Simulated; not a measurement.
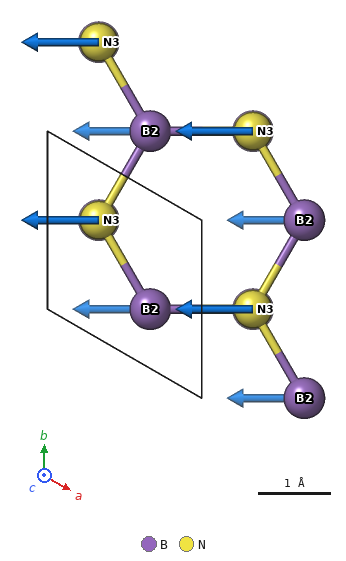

A crystal of BN (P6_3/mmc): the whole N sublattice is shifted rigidly, towards the nearest copy of atom 2 (B) at 1.446 Å, all else fixed. The picture shows the reference cell. The blue arrows give the direction of positive displacement. A ball-and-stick model of the cell of the calculation, repeated 1 × 1 × 1 with one cell outlined, repeated 2 × 2 × 1 with one cell outlined, seen along the c axis.

These are results of DFT PBE, scalar-relativistic, plane waves, PAW, not measurements. (plane-wave cutoff 420 eV; k-point mesh 12 × 12 × 4; occupations gaussian; smearing width 0.05 eV; no spin polarisation). Energies (free energies at the smearing named) are counted from the cell as listed in its source, which wasn't relaxed.

```xyz
4
Lattice="2.5040 0.0000 0.0000 -1.2520 2.1685 0.0000 0.0000 0.0000 6.6612" Properties=species:S:1:pos:R:3 pbc="T T T"
B     0.0000    1.4457    1.6653
B     1.2520    0.7228    4.9959
N     0.0000    1.4457    4.9959
N     1.2520    0.7228    1.6653
```

Predict the energy profile (the displacement: −0.5000, −0.3750, −0.2500, −0.1250, 0.0000, 0.0625, 0.1250, 0.1875, 0.2500, 0.3125, 0.3750, 0.4375, 0.5000 Å).

| displacement (Å) | energy change (eV/cell) |
| --- | --- |
| −0.5000 | 13.26 |
| −0.3750 | 6.47 |
| −0.2500 | 2.68 |
| −0.1250 | 0.65 |
| 0.0000 | 0.00 |
| 0.0625 | 0.16 |
| 0.1250 | 0.65 |
| 0.1875 | 1.48 |
| 0.2500 | 2.68 |
| 0.3125 | 4.31 |
| 0.3750 | 6.47 |
| 0.4375 | 9.36 |
| 0.5000 | 13.26 |

Points that are alike by symmetry were computed once.

The lowest computed point lies at the displacement 0.00 Å (0.00 eV/cell). At the ends of the scan the energy is 13.26 eV/cell (−0.50 Å) and 13.26 eV/cell (0.50 Å). The curvature at zero is about 83 eV/Å² per cell. The well is symmetric. At the highest point the shortest interatomic distance is 0.95 Å, against 1.45 Å in the reference. The distortion takes the space group from P6_3/mmc to Amm2.

Limits of the set-up: layers or molecules are held without a dispersion correction, so any spacing between them is unreliable.

Run times: 9 of the runs behind this (PBE single point; inputs of 4 atoms) took 1.6 to 7.5 s of wall time each (median 4.7 s), on one thread of AMD EPYC 7R43 (Zen 3) or Arm Neoverse V2. Launch command: `dft run input.yaml --threads 1 --pin off --max-ram 2560MiB --backend cpu --events-out ev --progress --plain --runs-dir out`. The hosts were shared with other jobs. The program was a development build.
